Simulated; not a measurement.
AlRu: several calculations on one system

### Relaxation

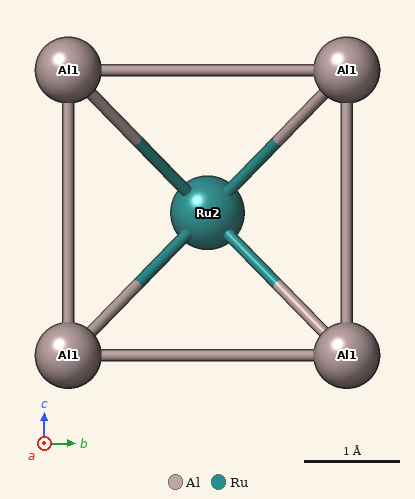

A crystal of AlRu (set up in P4/mmm), before the relaxation. Style: ball-and-stick. Shown: the cell of the calculation, along the a axis.

Case: biaxial strain in the a-b plane of -1.5 %; c and atoms relaxed.

The calculation used DFT PBEsol, scalar-relativistic, plane waves, PAW.

The input:
```yaml
crystal:
  lattice:
    - [2.9316697375, 0.0, 0.0]
    - [0.0, 2.9316697375, 0.0]
    - [0.0, 0.0, 3.0031012844]
  atoms:
    - { symbol: Al, position: [0.0, 0.0, 0.0] }
    - { symbol: Ru, position: [0.5, 0.5, 0.5] }
basis:
  ecutwfc: 420
kpoints:
  mp_grid: { grid: [18, 18, 18] }
hamiltonian:
  xc: pbesol
scf:
  occupations: { method: gaussian, width: 0.1 }
output:
  forces: true
  stress: true
  eigenvalues: true
  write_density: true
  write_potential: true
  elf: true
  volumetric_format: npy
relax:
  adjacent_minimum: "off"
  f_tol: 0.008
  max_steps: 40
  cell: { stress_tol: 0.015, fix: [a, b, gamma] }
```

Command:
```bash
dft run input.yaml --threads 1 --pin off --max-ram 2560MiB --backend cpu --events-out ev --progress --plain --runs-dir out
```

What does the optimiser find from here?

Answer. The atoms keep their places relative to the cell (all moves are under 0.005 Å). Cell: a = b unchanged at 2.932 Å, c 3.003 → 3.019 Å (+0.5 %). Volume +0.5 %. Near-neighbour distances that change, for instance: Al1–Al1 3.003 → 3.019 Å, Ru2–Ru2 3.003 → 3.019 Å, Al1–Ru2 2.560 → 2.564 Å. The space group stays P4/mmm (No. 123). The energy falls by 0.8 meV per cell of the calculation in 2 accepted moves (3 points after the start). All forces vanish by symmetry, so only the cell relaxes. The pressure goes from 4.89 to 3.68 GPa. The SCF was repeated once at an unchanged geometry on a basis and grid sized afresh for the cell, which shifted the energy by less than 0.05 meV per cell of the calculation at most.

History of the run:

| step | E − E(0), meV/atom | pressure, GPa | volume, Å³/atom | note |
| --- | --- | --- | --- | --- |
| 0 | 0.00 | 4.89 | 12.905 |  |
| 1 | -0.34 | 3.51 | 12.983 |  |
| 2 | -0.35 | 3.68 | 12.973 |  |
| 3 | -0.38 | 3.68 | 12.973 | same geometry, new basis |

### Relaxation

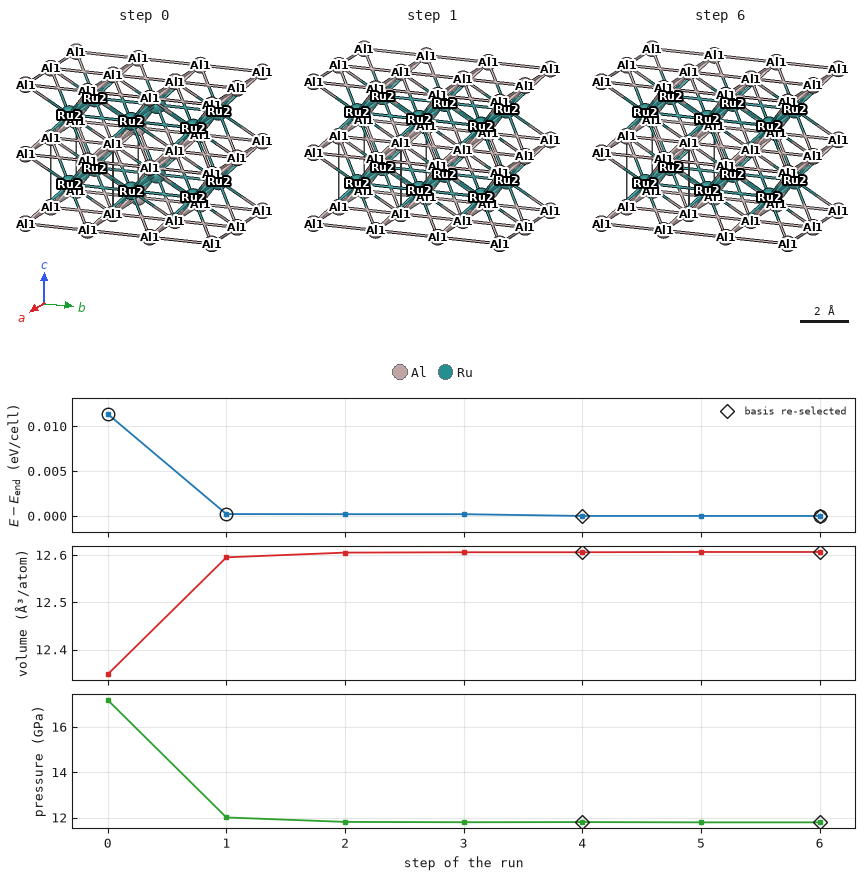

Frames of a relaxation of solid AlRu (set up in P4/mmm), marked on the history of the run. A ball-and-stick model of the cell of the calculation, repeated 2 × 3 × 2 with one cell outlined, seen slightly off an axis.

Case: biaxial strain in the a-b plane of -4.5 %; c and atoms relaxed.

The calculation used an electronic-structure code, DFT PBEsol, scalar-relativistic, plane waves, PAW.

Input file:
```yaml
crystal:
  lattice:
    - [2.8423803039, 0.0, 0.0]
    - [0.0, 2.8423803039, 0.0]
    - [0.0, 0.0, 3.0566749446]
  atoms:
    - { symbol: Al, position: [0.0, 0.0, 0.0] }
    - { symbol: Ru, position: [0.5, 0.5, 0.5] }
basis:
  ecutwfc: 420
kpoints:
  mp_grid: { grid: [18, 18, 18] }
hamiltonian:
  xc: pbesol
scf:
  occupations: { method: gaussian, width: 0.1 }
output:
  forces: true
  stress: true
  eigenvalues: true
  write_density: true
  write_potential: true
  elf: true
  volumetric_format: npy
relax:
  adjacent_minimum: "off"
  f_tol: 0.008
  max_steps: 40
  cell: { stress_tol: 0.015, fix: [a, b, gamma] }
```

Command:
```bash
dft run input.yaml --threads 1 --pin off --max-ram 2560MiB --backend cpu --events-out ev --progress --plain --runs-dir out
```

**What happens along the run?**

After 4 accepted moves (6 points after the start) the energy has fallen by 11.4 meV per cell of the calculation. All forces vanish by symmetry, so only the cell relaxes. The pressure goes from 17.18 to 11.79 GPa. The SCF was repeated twice at an unchanged geometry on a basis and grid sized afresh for the cell, which shifted the energy by 0.2 meV per cell of the calculation at most. No atom moves by more than 0.005 Å relative to the cell. The volume changes by +2.1 %, with a = b unchanged at 2.842 Å, c 3.057 → 3.121 Å (+2.1 %). Some distances before and after: Al1–Ru2 2.525 → 2.544 Å. The space group stays P4/mmm (No. 123). Cost: 85 s on 1 thread of Arm Neoverse V1 (shared host), peak memory 0.47 GiB. Energy changes below include the shifts from bases selected anew. From step 0 to 1: volume +2.0 %, energy −11.2 meV per cell of the calculation. From step 1 to 6: energy −0.2 meV per cell of the calculation.

### A change

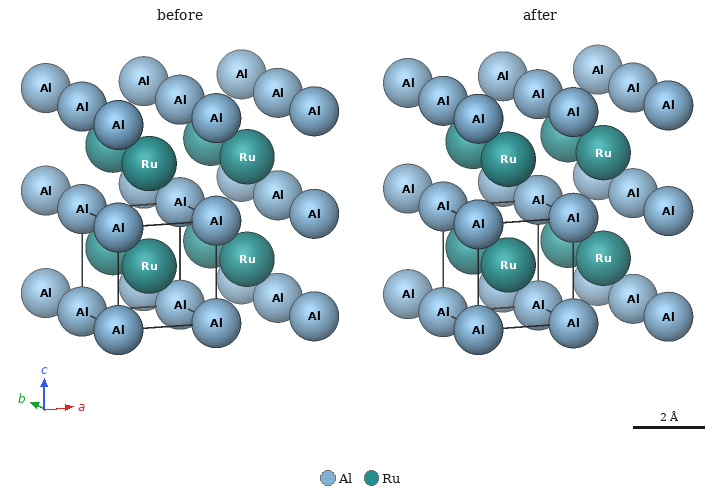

Left: crystalline AlRu (set up in Pm-3m). Right: the same structure after one change, at the same scale. Style: spheres-only. Shown: the cell of the calculation, repeated 2 × 2 × 2 with one cell outlined, slightly off an axis.

Computed with an electronic-structure code, DFT PBEsol, scalar-relativistic, plane waves, PAW. Set-up: plane-wave cutoff 420 eV; k-point mesh 18 × 18 × 18; occupations gaussian; smearing width 0.1 eV; no spin polarisation.

What was changed?

Biaxial strain in the a–b plane, −3.0 %, is applied. The c axis and the atoms are relaxed.

And its effect?

The energy rises by 27.6 meV per atom. Pressure: −0.1 GPa before, 7.6 GPa after. The principal stresses (compression positive) are 0.0 GPa along c and 11.4 GPa across it. The volume changes by −3.0 %, with a = b 2.976 → 2.887 Å (−3.0 %), c 2.976 → 3.067 Å (+3.1 %). No atom moves by more than 0.005 Å relative to the cell. Among the bonded contacts that change: Al–Al 2.976 → 2.887 to 3.067 Å, Ru–Ru 2.976 → 2.887 to 3.067 Å, Al–Ru 2.578 → 2.553 Å. The space group (tolerance 0.01 Å) goes from Pm-3m (No. 221) to P4/mmm (No. 123).

### Series

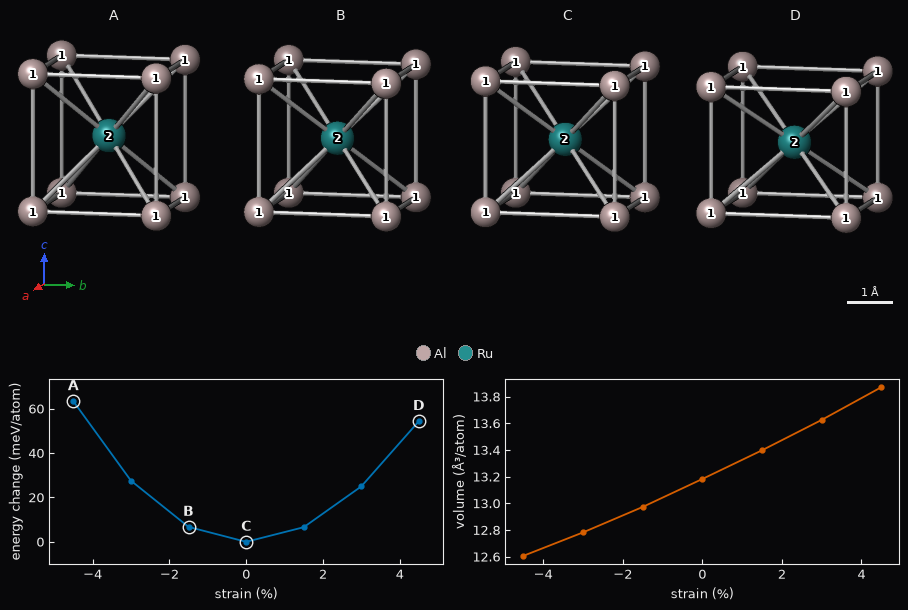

Members of a series of calculations on a crystal of AlRu (set up in Pm-3m), marked on the first curve. A ball-and-stick model of the cell of the calculation, seen slightly off an axis.

All numbers below come from DFT PBEsol, scalar-relativistic, plane waves, PAW. Set-up: plane-wave cutoff 420 eV; k-point mesh 18 × 18 × 18; occupations gaussian; smearing width 0.1 eV; no spin polarisation.

Question: Describe the series.

Answer: Biaxial strain in the a–b plane, c and atoms relaxed. A (strain −4.5 %): energy change 63.4 meV/atom, volume 12.61 Å³ per atom. B (strain −1.5 %): energy change 6.7 meV/atom, volume 12.97 Å³ per atom. C (strain 0.0 %): energy change 0.0 meV/atom, volume 13.18 Å³ per atom. D (strain 4.5 %): energy change 54.4 meV/atom, volume 13.87 Å³ per atom. The rest compares A with D. Cell: a = b 2.842 → 3.110 Å (+9.4 %), c 3.121 → 2.868 Å (−8.1 %). Volume +10.0 %. Among the bonded contacts that change: Al–Al 2.842 → 3.110 Å, Ru–Ru 2.842 → 3.110 Å, Al–Al 3.121 → 2.868 Å.
